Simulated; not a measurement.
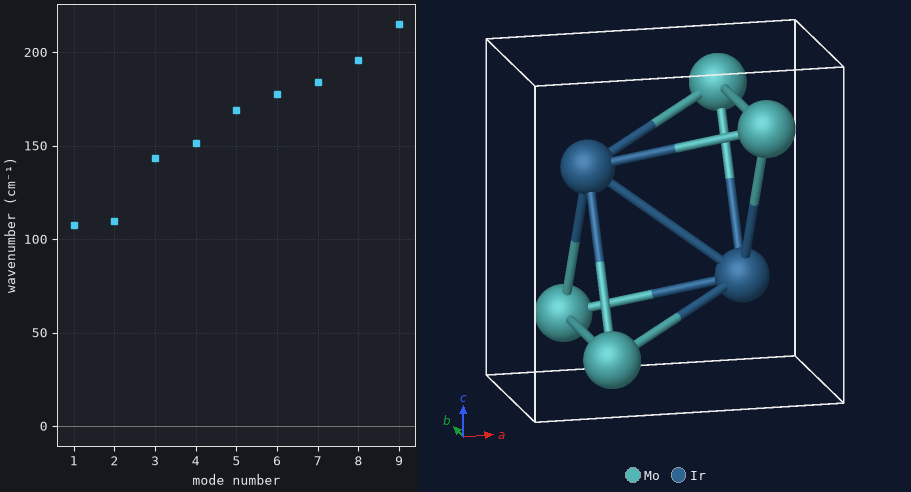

Caption: Zone-centre optical phonon frequencies (the three acoustic modes are left out) for MoIr, space group Pmma (No. 51). The conventional cell is drawn beside the plot.

No frequency is imaginary, so the structure is stable to these displacements (zone-boundary modes weren't tested here). The highest mode lies at 215.0 cm⁻¹. The optical modes lie at 107.3, 109.8, 143.1, 151.4, 169.2, 177.7, 184.2, 195.6, 215.0 cm⁻¹.

Computed with an electronic-structure code: harmonic phonon frequencies at the zone centre with atoms at rest in the given cell, without the long-range term of polar modes, the three translations left out, imaginary frequencies are negative; plane waves with PAW datasets, Γ-centred k mesh. Level: PBE, no spin polarisation.

- wave cutoff: 420 eV
- k mesh: 10×16×10
- occupations: Fermi–Dirac
- smearing width: 0.15 eV
- pressure: 0 GPa
- phonon method: linear response

The given structure:
```cif
data_structure
_symmetry_space_group_name_H-M 'P 1'
_symmetry_Int_Tables_number 1
_cell_length_a 4.4544
_cell_length_b 2.7739
_cell_length_c 4.8495
_cell_angle_alpha 90.000
_cell_angle_beta 90.000
_cell_angle_gamma 90.000
_cell_volume 59.92
loop_
_atom_site_label
_atom_site_type_symbol
_atom_site_fract_x
_atom_site_fract_y
_atom_site_fract_z
_atom_site_occupancy
Mo1 Mo 0.25000 0.00000 0.17054 1
Mo2 Mo 0.75000 0.00000 0.82946 1
Ir1 Ir 0.25000 0.50000 0.67497 1
Ir2 Ir 0.75000 0.50000 0.32503 1
```

Caveats: metal sensitive to the k mesh.

Cost: the PBE phonon run behind this took 30 min of wall time on one thread of Intel Xeon at 2.5 GHz (Skylake/Cascade Lake), with a peak memory of 1.8 GiB. The command was `dft run input.yaml --threads 1 --pin off --max-ram 2560MiB --backend cpu --events-out ev --progress --plain --runs-dir out`. The host was shared with other jobs. The program was a development build.
